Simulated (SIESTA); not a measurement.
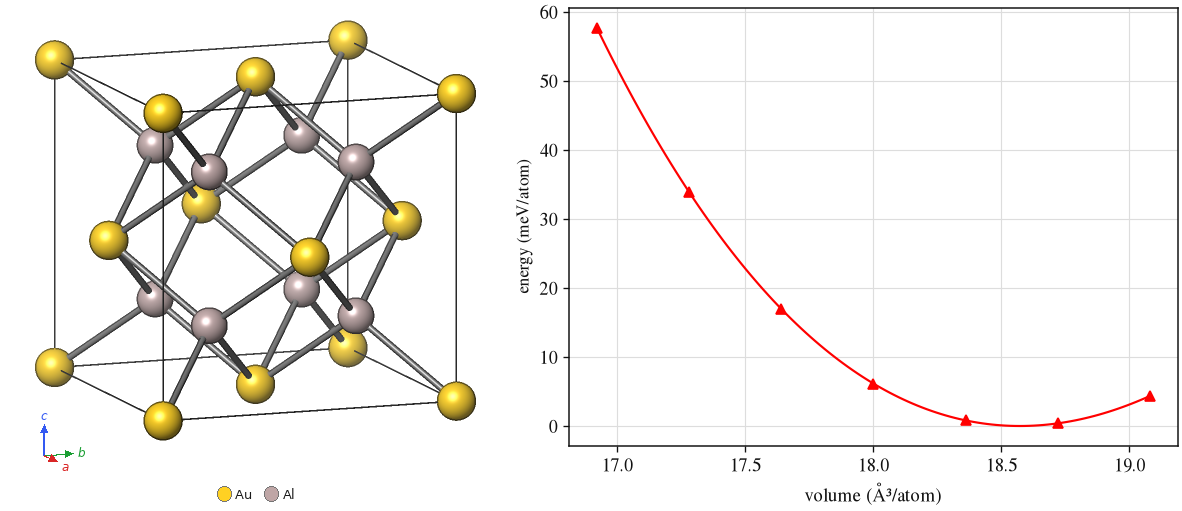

The picture above shows the energy against volume for Al₂Au, space group Fm-3m (No. 225). The conventional cell is drawn beside the plot.

Structure:
```cif
data_structure
_symmetry_space_group_name_H-M 'P 1'
_symmetry_Int_Tables_number 1
_cell_length_a 4.2426
_cell_length_b 4.2426
_cell_length_c 4.2426
_cell_angle_alpha 60.000
_cell_angle_beta 60.000
_cell_angle_gamma 60.000
_cell_volume 54.00
loop_
_atom_site_label
_atom_site_type_symbol
_atom_site_fract_x
_atom_site_fract_y
_atom_site_fract_z
_atom_site_occupancy
Au1 Au 0.00000 0.00000 0.00000 1
Al1 Al 0.75000 0.75000 0.75000 1
Al2 Al 0.25000 0.25000 0.25000 1
```

Method: DFT in numerical atomic orbitals with pseudopotentials, no spin polarisation; energies at scaled volumes of the given cell, shape and fractions fixed, counted from the fit's minimum, third-order Birch-Murnaghan fit (SIESTA 5.4.2). Level: PBE.

k mesh 8×8×8; occupations Fermi–Dirac; smearing width 0.05 eV; potentials PseudoDojo 0.4 standard, converted to PSML, two zetas on semicore shells; program settings basis DZP, mesh cutoff 800 Ry.

From this curve and the settings, what does the calculation give for the pressure at the same points?

The pressure falls from 12.28 GPa at volume 16.92 Å³/atom to −2.57 GPa at 19.08 Å³/atom, and changes sign near 18.57 Å³/atom.

| volume (Å³/atom) | pressure (GPa) |
| --- | --- |
| 16.92 | 12.28 |
| 17.28 | 9.01 |
| 17.64 | 6.14 |
| 18.00 | 3.59 |
| 18.36 | 1.23 |
| 18.72 | −0.83 |
| 19.08 | −2.57 |

Limits of the calculation: mulliken charges mean little with such far-reaching orbitals; short basis over semicore shells; spin-orbit coupling left out, heavy elements.

A run of the PBE equation of state behind this (3 atoms in its input) needed 14 min on one thread of Arm Neoverse V2. The host was shared with other jobs, which can slow a run.
